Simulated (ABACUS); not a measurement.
## Geometry relaxation of Co (part 2 of 2)

Continued. System: Co (P6₃/mmc, 2 atoms in the cell). Method: Kohn-Sham DFT of a periodic cell, PW91, PseudoDojo NC SR 0.4.1 PBE standard, spin-polarised (ABACUS 3.10.1); cutoff 1319.75 eV, 10×10×6 k-mesh, fermi-dirac of 0.05 eV, collinear spins. The structure derives from a Materials Project entry.

Geometry of the input (Å; fractional positions):
```
2.4720  0.0000  0.0000
-1.2360  2.1408  0.0000
0.0000  0.0000  4.0211
Co 0.6667  0.3333  0.7500
Co 0.3333  0.6667  0.2500
```

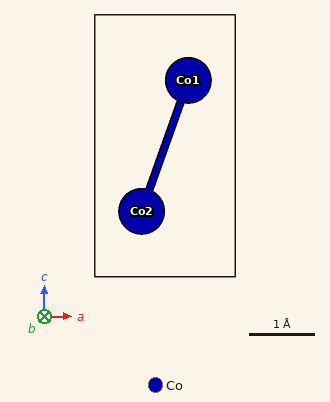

Fig. 1: The geometry at step 3 of the log (ball-and-stick view of the cell of the calculation, along the b axis; atoms are numbered from 1 in the order of the input).

### What the program printed, continued
```
----------------------------------------------------------

 PW ALGORITHM --------------- ION=   1  ELEC=   4--------------------------------
          total magnetism (Bohr mag/cell) = 3.31799132696
       absolute magnetism (Bohr mag/cell) = 3.63982957093
                        nelec for spin up = 18.6589956635
                      nelec for spin down = 15.3410043365

 Density error is 6.08607909858e-05
                          Error Threshold = 5.9069159776e-07
----------------------------------------------------------
     Energy           Rydberg                 eV
----------------------------------------------------------
 E_KohnSham     -612.6251723718      -8335.1930824892
 E_Harris       -612.6338101551      -8335.3106055592
 E_Fermi        1.3996684688         19.0434664871
----------------------------------------------------------

 PW ALGORITHM --------------- ION=   1  ELEC=   5--------------------------------
          total magnetism (Bohr mag/cell) = 3.31646069104
       absolute magnetism (Bohr mag/cell) = 3.64168919807
                        nelec for spin up = 18.6582303455
                      nelec for spin down = 15.3417696545

 Density error is 7.49392829259e-06
                          Error Threshold = 1.79002326429e-07
----------------------------------------------------------
     Energy           Rydberg                 eV
----------------------------------------------------------
 E_KohnSham     -612.6251789144      -8335.1931715050
 E_Harris       -612.6272414445      -8335.2212336668
 E_Fermi        1.3994904871         19.0410449216
----------------------------------------------------------

 PW ALGORITHM --------------- ION=   1  ELEC=   6--------------------------------
          total magnetism (Bohr mag/cell) = 3.31783704266
       absolute magnetism (Bohr mag/cell) = 3.64200201495
                        nelec for spin up = 18.6589185213
                      nelec for spin down = 15.3410814787

 Density error is 4.92811496234e-07
                          Error Threshold = 2.20409655664e-08
----------------------------------------------------------
     Energy           Rydberg                 eV
----------------------------------------------------------
 E_KohnSham     -612.6251797867      -8335.1931833730
 E_Harris       -612.6258665080      -8335.2025266957
 E_Fermi        1.3996583527         19.0433288504
----------------------------------------------------------

 PW ALGORITHM --------------- ION=   1  ELEC=   7--------------------------------
          total magnetism (Bohr mag/cell) = 3.31744968206
       absolute magnetism (Bohr mag/cell) = 3.64171424824
                        nelec for spin up = 18.658724841
                      nelec for spin down = 15.341275159

 Density error is 8.50995968242e-08
                          Error Threshold = 1.44944557716e-09
----------------------------------------------------------
     Energy           Rydberg                 eV
----------------------------------------------------------
 E_KohnSham     -612.6251798494      -8335.1931842261
 E_Harris       -612.6261185928      -8335.2059564864
 E_Fermi        1.3995992190         19.0425242941
----------------------------------------------------------

 PW ALGORITHM --------------- ION=   1  ELEC=   8--------------------------------
          total magnetism (Bohr mag/cell) = 3.31751281279
       absolute magnetism (Bohr mag/cell) = 3.64178721703
                        nelec for spin up = 18.6587564064
                      nelec for spin down = 15.3412435936

 Density error is 4.96766773554e-09
                          Error Threshold = 2.50292931836e-10
----------------------------------------------------------
     Energy           Rydberg                 eV
----------------------------------------------------------
 E_KohnSham     -612.6251798623      -8335.1931844020
 E_KS(sigma->0) -612.6246378385      -8335.1858097901
 E_Harris       -612.6257176635      -8335.2005015622
 E_band         -35.0073619182       -476.2995940352
 E_one_elec     -251.9388531405      -3427.8039502954
 E_Hartree      150.6181599050       2049.2651969828
 E_xc           -112.6332137941      -1532.4534916518
 E_Ewald        -398.6701887852      -5424.1861902138
 E_entropy(-TS) -0.0010840476        -0.0147492239
 E_descf        0.0000000000         0.0000000000
 E_exx          0.0000000000         0.0000000000
 E_Fermi        1.3995916957         19.0424219344
----------------------------------------------------------

 charge density convergence is achieved
 final etot is -8335.1931844 eV
 EFERMI = 19.042421934 eV

 STATE ENERGY(eV) AND OCCUPATIONS    NSPIN == 2
SPIN UP :
 1/14 kpoint (Cartesian) = 0.0000 0.0000 0.0000 (2345 pws)
       1       -76.9411     0.00166667
       2       -76.8842     0.00166667
       3       -40.3886     0.00166667
       4       -40.1118     0.00166667
       5       -40.1118     0.00166667
       6       -40.0637     0.00166667
       7       -40.0637     0.00166667
       8       -40.0597     0.00166667
       9        10.1109     0.00166667
      10        13.8643     0.00166667
      11        16.3957     0.00166667
      12        16.4074     0.00166667
      13        16.4074     0.00166667
      14        16.7221     0.00166667
      15        16.7221     0.00166667
      16        17.0645     0.00166667
      17        17.0645     0.00166667
      18        18.1816     0.00166667
      19        18.1816     0.00166667
      20        18.9842     0.00127012
      21        25.3718    1.75868e-58
      22        40.9239        0.00000
      23        43.3516        0.00000

 2/14 kpoint (Cartesian) = -0.040050 0.023123 0.0000 (2359 pws)
       1       -76.9366      0.0100000
       2       -76.8822      0.0100000
       3       -40.3784      0.0100000
       4       -40.1338      0.0100000
       5       -40.1191      0.0100000
       6       -40.0865      0.0100000
       7       -40.0673      0.0100000
       8       -40.0640      0.0100000
       9        10.4590      0.0100000
      10        14.0695      0.0100000
      11        16.1207      0.0100000
      12        16.5699      0.0100000
      13        16.6047      0.0100000
      14        16.6863      0.0100000
      15        16.8218      0.0100000
      16        16.8656      0.0100000
      17        16.9646      0.0100000
      18        17.3012      0.0100000
      19        18.2237      0.0100000
      20        20.3458    4.77062e-14
      21        25.4340    3.04411e-58
      22        38.2942        0.00000
      23        40.7707        0.00000

 3/14 kpoint (Cartesian) = -0.080101 0.046246 0.0000 (2369 pws)
       1       -76.9245      0.0100000
       2       -76.8772      0.0100000
       3       -40.3502      0.0100000
       4       -40.1917      0.0100000
       5       -40.1454      0.0100000
       6       -40.1374      0.0100000
       7       -40.0774      0.0100000
       8       -40.0771      0.0100000
       9        11.4458      0.0100000
      10        14.5143      0.0100000
      11        15.8091      0.0100000
      12        15.9158      0.0100000
      13        16.4526      0.0100000
      14        16.7348      0.0100000
      15        16.9565      0.0100000
      16        17.0154      0.0100000
      17        17.0460      0.0100000
      18        17.2554      0.0100000
      19        18.3033      0.0100000
      20        22.3310    2.72499e-31
      21        25.6619    3.19341e-60
      22        33.7130        0.00000
      23        38.0344        0.00000

 4/14 kpoint (Cartesian) = -0.12015 0.069369 0.0000 (2373 pws)
       1       -76.9086      0.0100000
       2       -76.8720      0.0100000
       3       -40.3099      0.0100000
       4       -40.2640      0.0100000
       5       -40.2168      0.0100000
       6       -40.1594      0.0100000
       7       -40.0985      0.0100000
       8       -40.0905      0.0100000
       9        12.8235      0.0100000
      10        14.6416      0.0100000
      11        15.1586      0.0100000
      12        15.7838      0.0100000
      13        16.4664      0.0100000
      14        16.4884      0.0100000
      15        16.7294      0.0100000
      16        17.6093      0.0100000
      17        17.6985      0.0100000
      18        17.7741      0.0100000
      19        18.3664     0.00999999
      20        24.5852    7.17994e-51
      21        26.0209    2.43228e-63
      22        29.6132        0.00000
      23        35.8052        0.00000

 5/14 kpoint (Cartesian) = -0.16020 0.092492 0.0000 (2353 pws)
       1       -76.8942      0.0100000
       2       -76.8693      0.0100000
       3       -40.3231      0.0100000
       4       -40.2734      0.0100000
       5       -40.2683      0.0100000
       6       -40.1768      0.0100000
       7       -40.1248      0.0100000
       8       -40.1015      0.0100000
       9        13.9083      0.0100000
      10        14.4285      0.0100000
      11        14.7009      0.0100000
      12        16.1572      0.0100000
      13        16.3081      0.0100000
      14        16.5593      0.0100000
      15        16.7138      0.0100000
      16        18.1137      0.0100000
      17        18.2503      0.0100000
      18        18.4005     0.00999997
      19        18.8718     0.00968095
      20        24.5587    1.21995e-50
      21        27.0011    7.44075e-72
      22        28.4191    3.58772e-84
      23        33.7875        0.00000

 6/14 kpoint (Cartesian) = 0.20025 0.34685 0.0000 (2336 pws)
       1       -76.8878     0.00500000
       2       -76.8692     0.00500000
       3       -40.3457     0.00500000
       4       -40.2947     0.00500000
       5       -40.2471     0.00500000
       6       -40.1834     0.00500000
       7       -40.1401     0.00500000
       8       -40.1057     0.00500000
       9        14.2461     0.00500000
      10        14.2651     0.00500000
      11        14.5488     0.00500000
      12        16.2425     0.00500000
      13        16.4959     0.00500000
      14        16.4971     0.00500000
      15        16.8243     0.00500000
      16        18.3046     0.00500000
      17        18.4106     0.00499998
      18        18.4572     0.00499996
      19        20.3234    3.74047e-14
      20        22.3161    1.83639e-31
      21        28.7011    6.37555e-87
      22        29.3102        0.00000
      23        31.7862        0.00000

[... levels at 22 further k points ...]

------------------------------------------------------------------------------------------
 TOTAL-FORCE (eV/Angstrom)
------------------------------------------------------------------------------------------
                       Co1         0.0000000000         0.0000000000         0.0000000000
                       Co2         0.0000000000         0.0000000000         0.0000000000
------------------------------------------------------------------------------------------

----------------------------------------------------------------
 TOTAL-STRESS (KBAR)
----------------------------------------------------------------
        -0.6381671277         0.0000000000         0.0000000000
         0.0000000000        -0.6381671276         0.0000000000
         0.0000000000         0.0000000000        -0.7378127020
----------------------------------------------------------------
 TOTAL-PRESSURE: -0.671382 KBAR

 --------------------------------------------
 !FINAL_ETOT_IS -8335.1931844020291464 eV
 --------------------------------------------
```

### File opt.log
```
      Step          Energy          fmax
BFGS:    0    -8335.184842        0.389621
BFGS:    1    -8335.189172        0.268466
BFGS:    2    -8335.193002        0.048260
BFGS:    3    -8335.193056        0.046861
BFGS:    4    -8335.193175        0.020227
BFGS:    5    -8335.193184        0.005010
```

### Standard output
```
ABACUS v3.10.1

               Atomic-orbital Based Ab-initio Computation at UStc

 dft_functional readin is: GGA_X_PW91+GGA_C_PW91
 dft_functional in pseudopot file is: PBE
 Please make sure this is what you need

%%%%%%%%%%%%%%%%%%%%%%%%%%%%%%%%%%%%%%%%%%%%%%%%%%%%%%%%%%%%%%%%%%%%%%%%%%%%%%%%%%%%%%%%%%%%%%%%%%%%%%%%%
 Warning: the number of valence electrons in pseudopotential > 9 for Co: [Ar] 3d7 4s2
 Pseudopotentials with additional electrons can yield (more) accurate outcomes, but may be less efficient.
 If you're confident that your chosen pseudopotential is appropriate, you can safely ignore this warning.
%%%%%%%%%%%%%%%%%%%%%%%%%%%%%%%%%%%%%%%%%%%%%%%%%%%%%%%%%%%%%%%%%%%%%%%%%%%%%%%%%%%%%%%%%%%%%%%%%%%%%%%%%

 UNIFORM GRID DIM        : 30 * 30 * 48
 UNIFORM GRID DIM(BIG)   : 30 * 30 * 48
func,idGGA_X_PW91 109
func,idGGA_C_PW91 134
 ---------------------------------------------------------
 Self-consistent calculations for electrons
 ---------------------------------------------------------
 SPIN    KPOINTS         PROCESSORS  THREADS
 2       112             4           4
 ---------------------------------------------------------
 Use plane wave basis
 ---------------------------------------------------------
 ELEMENT NATOM       XC
 Co      2
 ---------------------------------------------------------
 Initial plane wave basis and FFT box
 ---------------------------------------------------------
 -------------------------------------------
 SELF-CONSISTENT :
 -------------------------------------------
 START CHARGE      : atomic
 ITER      TMAG       AMAG        ETOT/eV          EDIFF/eV         DRHO
 DA1      3.31e+00   3.38e+00  -8.33506436e+03   0.00000000e+00   3.1841e-02
 DA2      3.28e+00   3.63e+00  -8.33518965e+03  -1.25293517e-01   8.4129e-03
 DA3      3.32e+00   3.64e+00  -8.33519282e+03  -3.16488290e-03   2.0084e-04
 DA4      3.32e+00   3.64e+00  -8.33519308e+03  -2.66786236e-04   6.0861e-05
 DA5      3.32e+00   3.64e+00  -8.33519317e+03  -8.90158629e-05   7.4939e-06
 DA6      3.32e+00   3.64e+00  -8.33519318e+03  -1.18679597e-05   4.9281e-07
 DA7      3.32e+00   3.64e+00  -8.33519318e+03  -8.53105057e-07   8.5100e-08
 DA8      3.32e+00   3.64e+00  -8.33519318e+03  -1.75927116e-07   4.9677e-09
----------------------------------------------------------------
 TOTAL-STRESS (KBAR)
----------------------------------------------------------------
        -0.6381671277         0.0000000000         0.0000000000
         0.0000000000        -0.6381671276         0.0000000000
         0.0000000000         0.0000000000        -0.7378127020
----------------------------------------------------------------
 TOTAL-PRESSURE: -0.671382 KBAR
```

### Trajectory as extended XYZ (Å, eV, eV/Å), 6 frames, from step=0 to step=5
```
2
Lattice="2.4720 0.0000 0.0000 -1.2360 2.1408 0.0000 0.0000 0.0000 4.0211" Properties=species:S:1:pos:R:3:forces:R:3 step=0 energy=-8335.18484 pressure_GPa=5.07
Co    1.2360    0.7136    3.0159    0.0000   0.0000   0.0000
Co    0.0000    1.4272    1.0053    0.0000   0.0000   0.0000
2
Lattice="2.4789 0.0000 0.0000 -1.2394 2.1468 0.0000 0.0000 0.0000 4.0278" Properties=species:S:1:pos:R:3:forces:R:3 step=1 energy=-8335.18917 pressure_GPa=3.35
Co    1.2394    0.7156    3.0208    0.0000   0.0000   0.0000
Co    0.0000    1.4312    1.0069    0.0000   0.0000   0.0000
2
Lattice="2.4936 -0.0000 0.0000 -1.2468 2.1595 0.0000 0.0000 -0.0000 4.0399" Properties=species:S:1:pos:R:3:forces:R:3 step=2 energy=-8335.19300 pressure_GPa=-0.02
Co    1.2468    0.7198    3.0299    0.0000   0.0000   0.0000
Co    0.0000    1.4397    1.0100    0.0000   0.0000   0.0000
2
Lattice="2.4944 -0.0000 0.0000 -1.2472 2.1602 0.0000 0.0000 0.0000 4.0388" Properties=species:S:1:pos:R:3:forces:R:3 step=3 energy=-8335.19306 pressure_GPa=-0.11
Co    1.2472    0.7201    3.0291    0.0000   0.0000   0.0000
Co    0.0000    1.4402    1.0097    0.0000   0.0000   0.0000
2
Lattice="2.4967 -0.0000 0.0000 -1.2484 2.1622 -0.0000 0.0000 0.0000 4.0323" Properties=species:S:1:pos:R:3:forces:R:3 step=4 energy=-8335.19318 pressure_GPa=-0.18
Co    1.2484    0.7207    3.0242    0.0000   0.0000   0.0000
Co    0.0000    1.4415    1.0081    0.0000   0.0000   0.0000
2
Lattice="2.4969 -0.0000 0.0000 -1.2484 2.1623 -0.0000 0.0000 0.0000 4.0299" Properties=species:S:1:pos:R:3:forces:R:3 step=5 energy=-8335.19318 pressure_GPa=-0.07
Co    1.2484    0.7208    3.0224    0.0000   0.0000   0.0000
Co    0.0000    1.4416    1.0075    0.0000   0.0000   0.0000
```

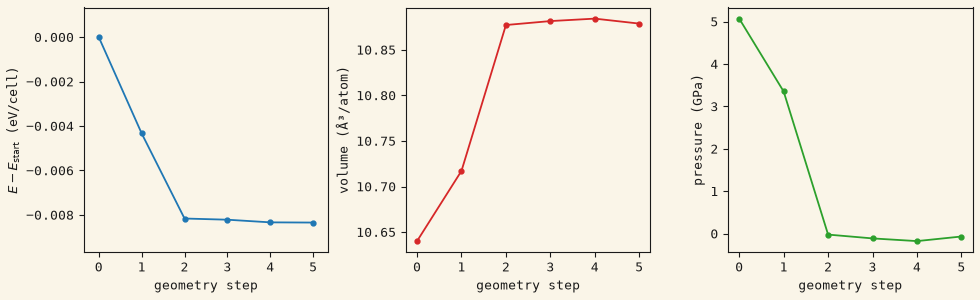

Fig. 2: Progress of the relaxation, step by step (steps are counted from 0).

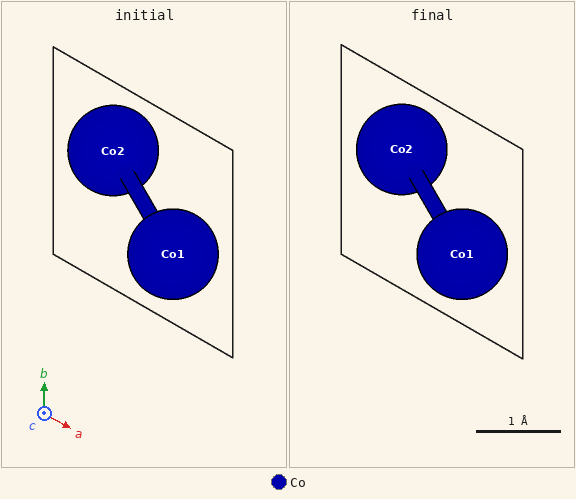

Fig. 3: Before (left) and after (right) the relaxation, at one scale (ball-and-stick view of the cell of the calculation, along the c axis). The atoms keep their places relative to the cell (all moves are under 0.005 Å). Cell: a = b 2.472 → 2.497 Å (+1.0 %), c 4.021 → 4.030 Å (+0.2 %). Volume +2.2 %. Distances before and after: Co1–Co1 2.472 → 2.497 Å, Co1–Co2 2.466 → 2.478 Å. The space group stays P6_3/mmc (No. 194). The energy falls by 8.3 meV per cell of the calculation in 5 geometry steps. All forces vanish by symmetry, so only the cell relaxes. The pressure goes from 5.07 to −0.07 GPa. (Atoms are counted from 1 in the order of the input.)

### Summary

| quantity | value |
| --- | --- |
| outcome | converged |
| space group (tolerance 0.01 Å) | P6₃/mmc (194) |
| electrons treated | 34 |
| free energy | −8335.1932 eV |
| Fermi energy | 19.042 eV |
| gap on the k-point mesh | none (metallic) |
| net moment of the cell | 3.32 μB |
| integrated absolute moment | 3.64 μB |
| pressure | −0.07 GPa |
| final volume | 21.76 Å³ |
| largest force (length of the vector) at the end | under 0.001 eV/Å |
| final cell | a = 2.497 Å, b = 2.497 Å, c = 4.030 Å, α = 90.00°, β = 90.00°, γ = 120.00° |

Hardware: 4 MPI ranks of AMD EPYC 7R13 (Zen 3). The host was shared with other jobs.
